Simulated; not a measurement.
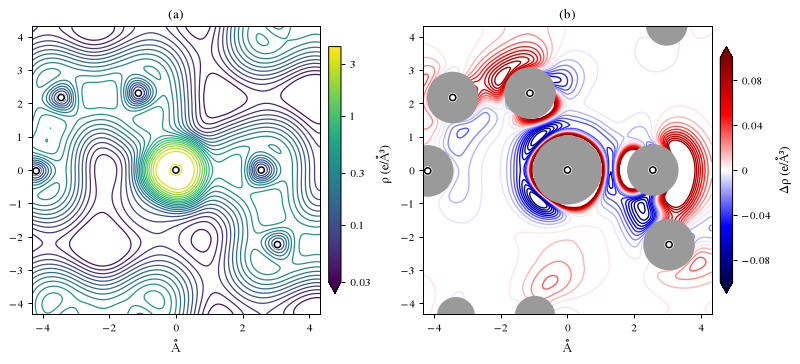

A point defect in Si, in a 32-site supercell (relaxed): (a) valence pseudo-density and (b) its difference from the perfect crystal, on a plane through the defect site (centre) and two of its neighbours; periodic copies of the defect may show near the edges. Circles mark nuclei; grey discs cover the cores in (b).

Host space group P6_3/mmc; k mesh 3×3×1, Gaussian smearing of 0.05 eV; spin-polarised. Periodic copies of the defect are only 7.6 Å apart, so its states may overlap. The defect started at one place with small seeded moments; other sites and spin states weren't tried.

Level of theory: DFT PBE, scalar-relativistic, plane waves, PAW.

Question: Which defect is it: a silicon vacancy, Zr on a silicon site or interstitial H?

Answer: Zr on a silicon site: the site holds an atom whose density differs from that of its host twins. Counted by group, the number of valence electrons is unchanged (the map also holds the semicore shells that the PAW files keep).

Time and hardware: 3 timed runs behind this (inputs of 32 atoms) needed 1.8 s to 2 min of wall time each, on 4 threads of Intel Xeon 6975P-C (Granite Rapids). The machines were shared with other jobs. The program was a development build.
